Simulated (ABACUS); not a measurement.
# Geometry relaxation, with input and output: La (part 1 of 2)

System: La (P6₃/mmc, 2 atoms in the cell).
Method: Kohn-Sham DFT of a periodic cell, BP86, PseudoDojo NC SR 0.4.1 PBE standard, no spin polarisation (ABACUS 3.10.1).

The structure derives from an entry of the Crystallography Open Database.

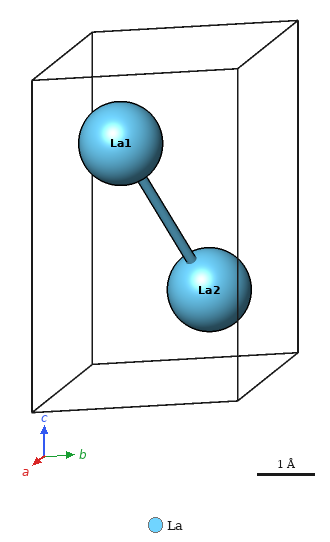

Fig. 1: The input geometry (ball-and-stick view of the cell of the calculation, seen slightly off an axis; atoms are numbered from 1 in the order of the input). Near neighbours in the crystal (not all of them lie inside the picture): La has 12 La at 3.73 to 3.75 Å.

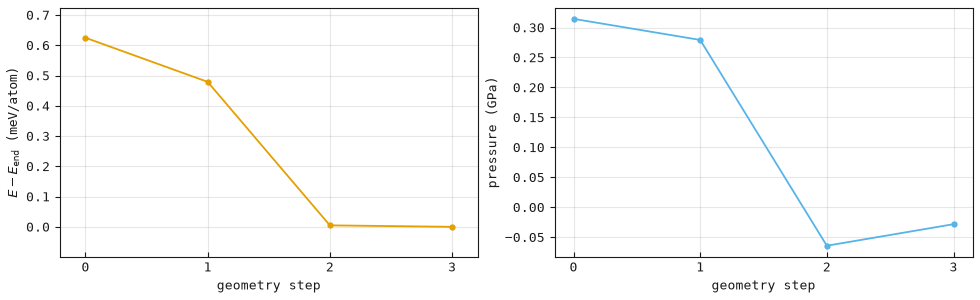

Fig. 2: Progress of the relaxation, step by step (steps are counted from 0).

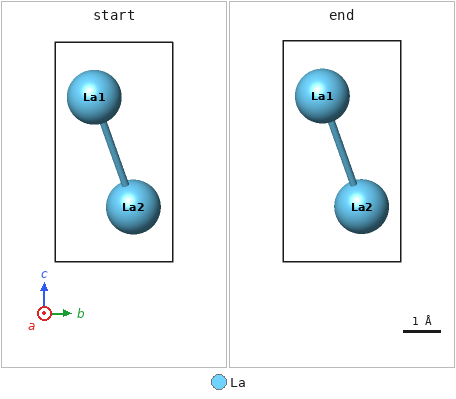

Fig. 3: Before (left) and after (right) the relaxation, at one scale (ball-and-stick view of the cell of the calculation, along the a axis). Over 3 geometry steps the energy falls by 0.6 meV per atom. All forces vanish by symmetry, so only the cell relaxes. Pressure: 0.31 GPa at the start and −0.03 GPa at the end. The atoms keep their places relative to the cell (all moves are under 0.005 Å). The drawn cell changes as follows: a = b 3.750 → 3.761 Å (+0.3 %), c 6.070 → 6.115 Å (+0.7 %); the volume changes by +1.3 %. Among the contacts that change: La1–La2 3.728 → 3.750 Å, La1–La1 3.750 → 3.761 Å. The space group stays P6_3/mmc (No. 194). (Atoms are counted from 1 in the order of the input.)

The input and output of the run follow.

## The input
```python
"""Relaxation by an ASE optimiser with ABACUS as a small file-based calculator."""
import re
import subprocess
import numpy as np
from ase.calculators.calculator import Calculator, all_changes
from ase.filters import FrechetCellFilter
from ase.io import read
from ase.optimize import BFGS
from ase.stress import full_3x3_to_voigt_6_stress
from ase.units import Bohr, GPa

atoms = read("La.xyz")
atoms = atoms[(-atoms.numbers).argsort(kind="stable")]  # ABACUS lists atoms element by element
pseudo = {'La': 'La.upf'}
orbital = {}
magmoms = None
kmesh = [6, 6, 4]
params = {
    'suffix': 'La',
    'calculation': 'scf',
    'basis_type': 'pw',
    'pseudo_dir': './',
    'symmetry': 1,
    'dft_functional': 'GGA_X_B88+GGA_C_P86',
    'ecutwfc': 111,
    'pseudo_rcut': 10,
    'nspin': 1,
    'nbands': 15,
    'ks_solver': 'dav',
    'smearing_method': 'fd',
    'smearing_sigma': 0.00367493,
    'scf_thr': 1e-08,
    'scf_nmax': 100,
    'mixing_type': 'broyden',
    'mixing_beta': 0.7,
    'cal_force': 1,
    'cal_stress': 1,
    'kpar': 4,
}


def write_input(atoms):
    symbols = atoms.get_chemical_symbols()
    elements = list(dict.fromkeys(symbols))
    lines = ["ATOMIC_SPECIES"] + [f"{e} {atoms.get_masses()[symbols.index(e)]:.4f} {pseudo[e]}" for e in elements]
    if orbital:
        lines += ["", "NUMERICAL_ORBITAL"] + [orbital[e] for e in elements]
    lines += ["", "LATTICE_CONSTANT", f"{1 / Bohr:.10f}", "", "LATTICE_VECTORS"]
    lines += [" ".join(f"{x:.10f}" for x in v) for v in atoms.cell]
    lines += ["", "ATOMIC_POSITIONS", "Direct"]
    for e in elements:
        lines += ["", e, "0.0", str(symbols.count(e))]
        for i, p in enumerate(atoms.get_scaled_positions(wrap=False)):
            if symbols[i] == e:
                mag = "" if magmoms is None else " mag " + " ".join(str(x) for x in (magmoms[i] if isinstance(magmoms[i], list) else [magmoms[i]]))
                lines.append(" ".join(f"{x:.10f}" for x in p) + " 1 1 1" + mag)
    open("STRU", "w").write("\n".join(lines) + "\n")
    open("KPT", "w").write("K_POINTS\n0\nGamma\n%d %d %d 0 0 0\n" % tuple(kmesh))
    open("INPUT", "w").write("INPUT_PARAMETERS\n" + "".join(f"{k:<20s}{v}\n" for k, v in params.items()))


class Abacus(Calculator):
    implemented_properties = ["energy", "free_energy", "forces", "stress"]

    def calculate(self, atoms=None, properties=("energy",), system_changes=all_changes):
        super().calculate(atoms, properties, system_changes)
        write_input(self.atoms)
        subprocess.run(['mpirun', '-np', '4', 'abacus'], check=True)
        log = open("OUT.La/running_scf.log").read()
        if "charge density convergence is achieved" not in log:
            raise RuntimeError("SCF not converged")
        rows = lambda title, n: np.array([l.split()[-3:] for l in log.split(title)[-1].split("\n")[2:2 + n]], float)
        energy = float(re.findall(r"FINAL_ETOT_IS (\S+)", log)[-1])
        stress = -rows("TOTAL-STRESS", 3) / 10 * GPa  # ABACUS prints kbar, compression positive
        self.results = dict(energy=energy, free_energy=energy, forces=rows("TOTAL-FORCE", len(self.atoms)), stress=full_3x3_to_voigt_6_stress(stress))


atoms.calc = Abacus()
opt = BFGS(FrechetCellFilter(atoms), logfile="opt.log", trajectory="relax.traj")
print("optimiser converged:", opt.run(fmax=0.02, steps=60))
```

## File La.xyz
```
2
Lattice="3.7500000000 0.0000000000 0.0000000000 -1.8750000000 3.2475952642 0.0000000000 0.0000000000 0.0000000000 6.0700000000" Properties=species:S:1:pos:R:3 pbc="T T T"
La     1.8750000002      1.0825317546      4.5525000000
La    -0.0000000002      2.1650635096      1.5175000000
```

## File INPUT
```
INPUT_PARAMETERS
suffix              La
calculation         scf
basis_type          pw
pseudo_dir          ./
symmetry            1
dft_functional      GGA_X_B88+GGA_C_P86
ecutwfc             111
pseudo_rcut         10
nspin               1
nbands              15
ks_solver           dav
smearing_method     fd
smearing_sigma      0.00367493
scf_thr             1e-08
scf_nmax            100
mixing_type         broyden
mixing_beta         0.7
cal_force           1
cal_stress          1
kpar                4
```

## File STRU
```
ATOMIC_SPECIES
La 138.9055 La.upf

LATTICE_CONSTANT
1.8897261258

LATTICE_VECTORS
3.7606622255 0.0000000000 -0.0000000000
-1.8803311127 3.2568290223 -0.0000000000
-0.0000000000 -0.0000000000 6.1149107942

ATOMIC_POSITIONS
Direct

La
0.0
2
0.6666666667 0.3333333333 0.7500000000 1 1 1
0.3333333333 0.6666666667 0.2500000000 1 1 1
```

## File KPT
```
K_POINTS
0
Gamma
6 6 4 0 0 0
```

Command:
```bash
OMP_NUM_THREADS=1 python run_abacus.py > log
```

## Output
```
ABACUS v3.10.1

               Atomic-orbital Based Ab-initio Computation at UStc

 ------------------------------------------------------------------------------------

 READING GENERAL INFORMATION
                           global_out_dir = OUT.La/
                           global_in_card = INPUT
                               pseudo_dir = ./
                              orbital_dir =
                                    DSIZE = 4
                                    GSIZE = 1

 READING UNITCELL INFORMATION
                                    ntype = 1
                  lattice constant (Bohr) = 1.88973
              lattice constant (Angstrom) = 1

 READING ATOM TYPE 1
                               atom label = La
                      L=0, number of zeta = 1
                      L=1, number of zeta = 1
                      L=2, number of zeta = 1
             number of atom for this type = 2

                        TOTAL ATOM NUMBER = 2
DIRECT COORDINATES
    atom                   x                   y                   z     mag                  vx                  vy                  vz
taud_La1            0.6666666667        0.3333333333        0.7500000000  0.0000        0.0000000000        0.0000000000        0.0000000000
taud_La2            0.3333333333        0.6666666667        0.2500000000  0.0000        0.0000000000        0.0000000000        0.0000000000

                          Volume (Bohr^3) = 505.413
                             Volume (A^3) = 74.8943

 Lattice vectors: (Cartesian coordinate: in unit of a_0)
             +3.76066                  +0                  -0
             -1.88033            +3.25683                  -0
                   -0                  -0            +6.11491
 Reciprocal vectors: (Cartesian coordinate: in unit of 2 pi/a_0)
            +0.265911           +0.153524                  +0
                   -0           +0.307047                  -0
                   +0                  +0           +0.163535
 The esolver type has been set to : ksdft_pw

                PAO radial cut off (Bohr) = 10

 Read in pseudopotential file is La.upf
                     pseudopotential type = NC
          exchange-correlation functional = PBE
                 nonlocal core correction = 1
                        valence electrons = 11
                                     lmax = 3
                           number of zeta = 4
                     number of projectors = 8
                           L of projector = 0
                           L of projector = 0
                           L of projector = 1
                           L of projector = 1
                           L of projector = 2
                           L of projector = 2
                           L of projector = 3
                           L of projector = 3
 XC functional updated to : GGA_X_B88+GGA_C_P86
          exchange-correlation functional = GGA_X_B88+GGA_C_P86
     initial pseudo atomic orbital number = 20

 SETUP THE ELECTRONS NUMBER
            electron number of element La = 11
      total electron number of element La = 22
            AUTOSET number of electrons:  = 22
                           occupied bands = 11
                                   NBANDS = 15
                                   NLOCAL = 18

%%%%%%%%%%%%%%%%%%%%%%%%%%%%%%%%%%%%%%%%%%%%%%%%%%%%%%%%%%%%%%%%%%%%%%%%%%%%%%%%%%%%%%%%%%%%%%%%%%%%%%%%%%
 Warning: the number of valence electrons in pseudopotential > 3 for La: [Xe] 5d1 6s2
 Pseudopotentials with additional electrons can yield (more) accurate outcomes, but may be less efficient.
 If you're confident that your chosen pseudopotential is appropriate, you can safely ignore this warning.
%%%%%%%%%%%%%%%%%%%%%%%%%%%%%%%%%%%%%%%%%%%%%%%%%%%%%%%%%%%%%%%%%%%%%%%%%%%%%%%%%%%%%%%%%%%%%%%%%%%%%%%%%%

 SETUP THE PLANE WAVE BASIS
 energy cutoff for charge/potential (unit:Ry) = 444
            fft grid for charge/potential = [ 48, 48, 80 ]
                        fft grid division = [ 1, 1, 1 ]
        big fft grid for charge/potential = [ 48, 48, 80 ]
                                     nbxx = 184320
                                     nrxx = 184320

 SETUP PLANE WAVES FOR CHARGE/POTENTIAL
                    number of plane waves = 79823
                         number of sticks = 1531

 PARALLEL PW FOR CHARGE/POTENTIAL
     PROC   COLUMNS(POT)             PW
        1           1531          79823
 --------------- sum -------------------
        1           1531          79823
                            number of |g| = 3518
                                  max |g| = 40.1602
                                  min |g| = 0

----------- Double Check Mixing Parameters Begin ------------
mixing_type: broyden
mixing_beta: 0.7
mixing_gg0: 1
mixing_gg0_min: 0.1
mixing_ndim: 8
----------- Double Check Mixing Parameters End ------------

 LATTICE VECTORS: (CARTESIAN COORDINATE: IN UNIT OF A0)
             +3.76066                  +0                  -0
             -1.88033            +3.25683                  -0
                   -0                  -0            +6.11491
                       right hand lattice = 1
                                   NORM_A = 3.76066
                                   NORM_B = 3.76066
                                   NORM_C = 6.11491
                           ALPHA (DEGREE) = 90
                           BETA  (DEGREE) = 90
                           GAMMA (DEGREE) = 120

 The lattice vectors have been changed (STRU_SIMPLE.cif)

(for optimal symmetric configuration:)
                             BRAVAIS TYPE = 4
                     BRAVAIS LATTICE NAME = 04. Hexagonal cell
                                    ibrav = 4
                                    IBRAV = 4
                                  BRAVAIS = HEXAGONAL CELL
                       LATTICE CONSTANT A = 3.76066
                                C/A RATIO = 1.62602
Original cell was already a primitive cell.
                        ROTATION MATRICES = 24
              PURE POINT GROUP OPERATIONS = 12
                   SPACE GROUP OPERATIONS = 24
                                       C2 = 3
                                       C3 = 2
                                       C4 = 0
                                       C6 = 0
                                       S1 = 3
                                       S3 = 0
                                       S4 = 0
                                       S6 = 2
                              POINT GROUP = D_3d
                                       C2 = 7
                                       C3 = 2
                                       C4 = 0
                                       C6 = 2
                                       S1 = 7
                                       S3 = 2
                                       S4 = 0
                                       S6 = 2
               POINT GROUP IN SPACE GROUP = D_6h

 SETUP K-POINTS
                                    nspin = 1
                   Input type of k points = Monkhorst-Pack(Gamma)
                                   nkstot = 144
                       right hand lattice = 1
(for reciprocal lattice: )
                             BRAVAIS TYPE = 4
                     BRAVAIS LATTICE NAME = 04. Hexagonal cell
                                    ibrav = 4
                       right hand lattice = 1
(for k-lattice: )
                             BRAVAIS TYPE = 4
                     BRAVAIS LATTICE NAME = 04. Hexagonal cell
                                    ibrav = 4
                       right hand lattice = 1
                        ROTATION MATRICES = 24
                               nkstot_ibz = 21
K-POINTS REDUCTION ACCORDING TO SYMMETRY
     IBZ    DIRECT_X    DIRECT_Y    DIRECT_Z  WEIGHT  ibz2bz
       1  0.00000000  0.00000000  0.00000000  0.0069       0
       2 -0.16666667  0.16666667  0.00000000  0.0417       1
       3 -0.33333333  0.33333333  0.00000000  0.0417       2
       4  0.50000000  0.50000000  0.00000000  0.0208       3
       5 -0.16666667  0.33333333  0.00000000  0.0417       7
       6  0.50000000  0.33333333  0.00000000  0.0833       8
       7  0.33333333  0.33333333  0.00000000  0.0139      14
       8  0.00000000  0.00000000  0.25000000  0.0139      36
       9 -0.16666667  0.16666667  0.25000000  0.0833      37
      10 -0.33333333  0.33333333  0.25000000  0.0833      38
      11  0.50000000  0.50000000  0.25000000  0.0417      39
      12 -0.16666667  0.33333333  0.25000000  0.0833      43
      13  0.50000000  0.33333333  0.25000000  0.1667      44
      14  0.33333333  0.33333333  0.25000000  0.0278      50
      15  0.00000000  0.00000000  0.50000000  0.0069      72
      16 -0.16666667  0.16666667  0.50000000  0.0417      73
      17 -0.33333333  0.33333333  0.50000000  0.0417      74
      18  0.50000000  0.50000000  0.50000000  0.0208      75
      19 -0.16666667  0.33333333  0.50000000  0.0417      79
      20  0.50000000  0.33333333  0.50000000  0.0833      80
      21  0.33333333  0.33333333  0.50000000  0.0139      86

                               nkstot now = 21
[... K-POINTS DIRECT COORDINATES: 21 rows ...]

           k-point number in this process = 6
       minimum distributed K point number = 5
[... stars of the k points ...]

[... K-POINTS CARTESIAN COORDINATES: 6 rows ...]

[... K-POINTS DIRECT COORDINATES: 6 rows ...]

 SETUP PLANE WAVES FOR WAVE FUNCTIONS
     energy cutoff for wavefunc (unit:Ry) = 111
              fft grid for wave functions = [ 48, 48, 80 ]
                    number of plane waves = 12673
                         number of sticks = 451

 PARALLEL PW FOR WAVE FUNCTIONS
     PROC   COLUMNS(POT)             PW
        1            451          12673
 --------------- sum -------------------
        1            451          12673
```
